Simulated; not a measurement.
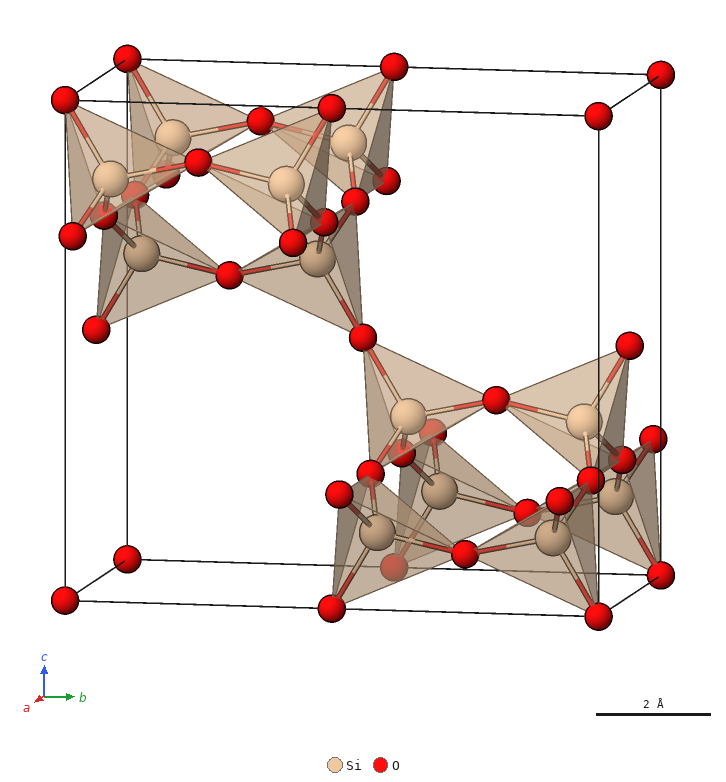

**Figure 1.** The structure (polyhedral view of the cell 2 times as large as that of the calculation, set on its symmetry axes, seen slightly off an axis; polyhedra are completed across the faces of the cell). An atom can appear more than once, as a periodic image.

# SiO₂: single-point calculation

SiO₂ (Imma, 12 atoms in the cell), computed with DFT, PBE, plane waves, PAW, no spin polarisation.

The structure derives from a Materials Project entry. Some settings of this run were made unusual or wrong on purpose.

**Input**
```yaml
crystal:
  lattice:
    - [-2.6432614685, 4.825229605, 4.4717449361]
    - [2.6432614685, -4.825229605, 4.4717449361]
    - [2.6432614685, 4.825229605, -4.4717449361]
  atoms:
    - { symbol: Si, position: [0.930512584, 0.8452085404, 0.0853040435] }
    - { symbol: Si, position: [0.7400955031, 0.1547914596, 0.5853040435] }
    - { symbol: Si, position: [0.069487416, 0.1547914596, 0.9146959565] }
    - { symbol: Si, position: [0.2599044969, 0.8452085404, 0.4146959565] }
    - { symbol: O, position: [0.1332949682, 0.8832949682, 0.25] }
    - { symbol: O, position: [0.8667050318, 0.1167050318, 0.75] }
    - { symbol: O, position: [0.7934944812, 0.5, 0.7934944812] }
    - { symbol: O, position: [0.2065055188, 0.0, 0.7065055188] }
    - { symbol: O, position: [0.2065055188, 0.5, 0.2065055188] }
    - { symbol: O, position: [0.7934944812, 0.0, 0.2934944812] }
    - { symbol: O, position: [0.0, 0.0, 0.0] }
    - { symbol: O, position: [0.5, 0.0, 0.5] }
basis:
  ecutwfc: 420
kpoints:
  mp_grid: { grid: [6, 5, 7] }
hamiltonian:
  xc: pbe
scf:
  occupations: { method: gaussian, width: 0.02 }
  max_iter: 80
output:
  forces: true
  eigenvalues: true
  stress: true
```

Run as:
```bash
dft run input.yaml --threads 2 --pin off --max-ram 5120MiB --backend cpu --events-out ev --progress --plain --runs-dir out
```

**Log**
```
Warning: crystal.symmetry: narrowed to the stabiliser of the k-point mesh — unitary ops 8 → 2; excluded 6 operations that carry a point of the 6×5×7 mesh (shift [0, 0, 0]) off the mesh (the run samples exactly the mesh kpoints.mp_grid names, as under crystal.symmetry.detect: false, and its converged state has the mesh's symmetry, not the crystal's; ε∞, the Born charges and the force constants of a linear response (`dielectric:` by the response, `phonons.method: dfpt`) are averaged over those of the crystal's operations that the state keeps within a tolerance, where `mesh_tensors`, `unaveraged_element` or `gamma_mean_max_change_ev_ang2` stands beside them; a row that `dielectric.field_direction` solves alone is averaged likewise, with nothing beside; a Γ-centred mesh of equal divisions is mapped onto itself by every operation and keeps the whole group, as does a half-shifted one under kpoints.further_shifts: images)
Engine: dft, aarch64-unknown-linux-gnu
Pseudopotentials: kind: paw
Pseudopotential: Si, paw, valence charge 4, recommended cutoff 420 eV (normal), Si.paw
Pseudopotential: O, paw, valence charge 6, recommended cutoff 420 eV (normal), O.paw
Functional definition: PBE
  parameter kappa = 0.804
  parameter beta = 0.06672455060314922
  exchange = pbe_x(kappa = kappa, mu = beta*pi^2/3)
  correlation = pbe_c(beta = beta)
Crystal: 12 atoms, lattice volume = 228.137 Å³
Basis set: ecut = 420 eV, 4455 PW (Γ), exchange–correlation on 96×96×96 points (8 copies of the dense FFT grid, shifted against one another)
Bands: 44, of which v1, the nominal top of the filled ones, is band 32 counted from 1 (31 counted from 0)
Symmetry: 2 space group operations
k-points: 106 of 210
Non-local potential: Si, projectors of the file, l = 0: 2, l = 1: 2, l = 2: 2
Non-local potential: O, projectors of the file, l = 0: 2, l = 1: 2, l = 2: 1
PAW form: soft (Blöchl's): semilocal exchange-correlation on the pseudo side does not see the compensation charge
PAW one-centre angular grid: Si, 110 points (default); XC on 64 Gauss nodes
PAW one-centre angular grid: O, 110 points (default); XC on 64 Gauss nodes
Initial density: superposition of atomic densities (neutral atoms: chi_scale 0, normalization atom), corrected by the library's trained network
Initial wavefunctions: pseudopotential atomic-orbital guess
Functional: x = pbe(κ = 0.804, μ = 0.2195149727645171), c = pbe(β = 0.06672455060314922)
SCF iter   1: F=—  HF=-7096.281118 eV  |F-HF|=—  |Δ(HF+E_count)|=         —  Δρ=1.70e-3  dr2=6.49e-3  ethr=1.77e-3  ⟨swp⟩=7.9  Hψ=25348  notcnv=0  defer=73
preconditioner: auto → Resta (q_TF=auto, 2.207 Å⁻¹)  ε∞=2.5  [insulator: Δε(μ)=5.394 eV  Ē_g=16.219 eV  σ=0.020 eV  W_gap=1.00  n_scr=44 (ndim 8)  ℏωp=19.7 eV  f_vac=0.380  D(μ)=0.00/eV (n_scr^D=0)  ε∞_Penn≈2.5  vacuum switching on, ρ_ref=1.9e-2 e/Å³]
SCF iter   2: F=—  HF=-7096.283016 eV  |F-HF|=—  |Δ(HF+E_count)|=   1.90e-3  Δρ=6.30e-4  dr2=6.87e-4  ethr=1.01e-5  ⟨swp⟩=3.3  Hψ=9354  notcnv=0  defer=625
SCF iter   3: F=—  HF=-7096.283717 eV  |F-HF|=—  |Δ(HF+E_count)|=   7.02e-4  Δρ=2.61e-4  dr2=1.68e-4  ethr=1.07e-6  ⟨swp⟩=2.0  Hψ=7108  notcnv=0  defer=307
automatic band count: iteration 3 solves 41 bands in place of 44: the levels show a gap, and the empty bands left out lie too high to hold charge; the band table lists the bands solved (type scf.n_extra_bands for more)
SCF iter   4: F=—  HF=-7096.283811 eV  |F-HF|=—  |Δ(HF+E_count)|=   9.38e-5  Δρ=7.78e-5  dr2=1.08e-5  ethr=2.62e-7  ⟨swp⟩=2.0  Hψ=7037  notcnv=0  defer=307
SCF iter   5: F=—  HF=-7096.283542 eV  |F-HF|=—  |Δ(HF+E_count)|=   2.69e-4  Δρ=3.31e-5  dr2=1.49e-6  ethr=1.68e-8  ⟨swp⟩=2.1  Hψ=7026  notcnv=0  defer=307
SCF iter   6: F=-7096.283542 eV  HF=-7096.283542 eV  |F-HF|=4.16e-8  |Δ(HF+E_count)|=   3.37e-8  Δρ=5.73e-6  dr2=4.48e-8  ethr=1.56e-10  ⟨swp⟩=10.2  Hψ=23048  notcnv=0
SCF 1 converged in 6 iterations: F = -7096.283542 eV  dr2 = 4.48e-8
  greatest PAW one-centre occupation: 0.860 electrons in one spin orbital (limit 2), on the O atom at site 9 (counted from 0), in its partial waves of l = 0
```

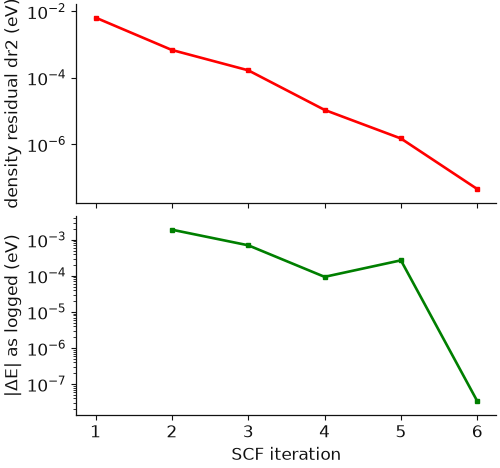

**Figure 2.** Convergence of the self-consistent field: density residual dr2 and size of the energy change against the SCF iteration. The residual falls at every step.

```
SCF converged after 6 iterations
Free energy (F): -7096.283542 eV
Harris-Foulkes:  -7096.283542 eV  (|F-HF|=4.16e-8)
Internal energy: -7096.283542 eV  (E = F + TS)
E sigma→0 (E₀):  -7096.283542 eV
Fermi energy:    2.025838 eV
--- Per-component energies (eV) ---
  E_band       = -490.732450
  E_kinetic    = 1606.353913
  E_local      = -6078.653787  (includes V_loc(G=0)·N_el)
  E_nonlocal   = 479.289209
  E_hartree    = 2377.283163
  E_xc         = -815.059337
  E_vxc        = -945.797864  (∫ρ·V_xc dr)
  E_paw        = -3325.091932  (= ΣΔE_a)
  E_vpaw       = -306.516483  (= ΣTr[D̂ρ^β])
  E_aug_tail   = 0.020820  (compensation charges beyond the density's cutoff)
  E_ewald      = -1340.425590
  E_smearing   = -0.000000  (= −TS)
  E_closure    = -0.000000  (closes the sum)
  Σ components = -7096.283542   (vs F -7096.283542, Δ=0.00e0)
--- Forces (eV/Å), atoms counted from 1 ---
  atom   1  Si     0.00002033     0.00140140     0.00091183
  atom   2  Si     0.00001713     0.00140184    -0.00091233
  atom   3  Si    -0.00002033    -0.00140140    -0.00091183
  atom   4  Si    -0.00001713    -0.00140184     0.00091233
  atom   5  O     -0.00000785     0.00001458    -0.00019558
  atom   6  O      0.00000785    -0.00001458     0.00019558
  atom   7  O     -0.00001384     0.00030602    -0.00000777
  atom   8  O      0.00001177    -0.00030531     0.00000692
  atom   9  O      0.00001384    -0.00030602     0.00000777
  atom  10  O     -0.00001177     0.00030531    -0.00000692
  atom  11  O      0.00000000     0.00000000     0.00000000
  atom  12  O      0.00000000     0.00000000     0.00000000
  max |Σ_I F_I| component: 3.39e-21 eV/Å
--- Stress (GPa, compression-positive) ---
        0.007679       0.000082      -0.000006
        0.000082       0.025219       0.000002
       -0.000006       0.000002       0.000994
  P = ⅓ Tr σ = 0.0113 GPa (0.113 kbar)
--- Band table (eV; the first three rows and the last of 106) ---
  k-point 0: bands = ["-20.0533", "-19.1677", "-18.7001", "-18.6586", "-18.1139", "-18.0662", "-18.0556", "-18.0547", "-9.5426", "-9.1010", "-8.5343", "-6.3807", "-6.2428", "-6.2383", "-6.2122", "-5.7173", "-4.0723", "-3.7638", "-3.2091", "-3.1665", "-2.7163", "-2.7153", "-2.6839", "-2.6743", "-2.1042", "-2.0612", "-2.0498", "-1.8710", "-1.7238", "-1.3574", "-1.1134", "-0.6672", "4.7189", "7.7127", "7.7970", "7.9840", "8.3957", "8.4776", "8.6812", "9.0047", "9.2157"]
  k-point 1: bands = ["-20.0057", "-19.1353", "-18.8550", "-18.6119", "-18.1095", "-18.0650", "-18.0576", "-18.0562", "-9.5372", "-8.8853", "-8.5847", "-6.3545", "-6.3495", "-6.2510", "-6.1847", "-5.7022", "-4.0592", "-3.7989", "-3.3005", "-3.1206", "-2.7913", "-2.7019", "-2.6976", "-2.6093", "-2.2038", "-2.0958", "-2.0794", "-1.8029", "-1.6720", "-1.4991", "-1.0591", "-0.7832", "4.9513", "7.7859", "7.8095", "8.0535", "8.5074", "8.6830", "8.7324", "9.0857", "9.1125"]
  k-point 2: bands = ["-19.8677", "-19.1056", "-19.0437", "-18.6526", "-18.0978", "-18.0674", "-18.0600", "-18.0596", "-9.4304", "-8.7327", "-8.3859", "-6.6565", "-6.2967", "-6.2650", "-6.1010", "-5.7125", "-4.0367", "-3.8950", "-3.3754", "-3.0435", "-3.0289", "-2.7523", "-2.6484", "-2.4610", "-2.3209", "-2.1624", "-2.0662", "-1.8959", "-1.8407", "-1.3857", "-1.0707", "-0.9933", "5.5790", "7.7977", "7.9923", "8.2500", "8.3108", "8.5768", "9.1090", "9.1704", "9.4208"]
  k-point 105: bands = ["-19.7463", "-19.3321", "-19.1934", "-18.3687", "-18.0878", "-18.0756", "-18.0590", "-18.0579", "-9.9580", "-8.3552", "-7.9762", "-6.9908", "-6.4129", "-6.1570", "-5.9300", "-5.8251", "-3.9785", "-3.9554", "-3.3279", "-3.1217", "-2.9614", "-2.9024", "-2.6385", "-2.4815", "-2.3769", "-2.3000", "-2.1942", "-1.9069", "-1.6565", "-1.0694", "-1.0306", "-0.9699", "6.1596", "7.2320", "7.7664", "7.9897", "8.0757", "8.3745", "8.8299", "9.0219", "9.2909"]
```

**Outcome**

```tsv
quantity	value
outcome	converged
space group (tolerance 0.01 Å)	Imma (74)
electrons treated	64
free energy	−7096.2835 eV
Fermi energy	2.026 eV
gap on the k-point mesh	5.39 eV
pressure	0.01 GPa
largest force (length of the vector)	0.002 eV/Å
hardware	2 threads of Arm Neoverse V1, 24 GiB of memory available, shared host
wall time	35 s (CPU time 68 s)
peak memory	0.92 GiB
```

This input holds a deliberate fault: a mesh that breaks the symmetry (`kpoints.mp_grid.grid`). It hardly changed the energy here: the run converged to that of the sound run within 1 meV per atom. Warnings of the run: the k-point mesh lowers the symmetry that the run can use.
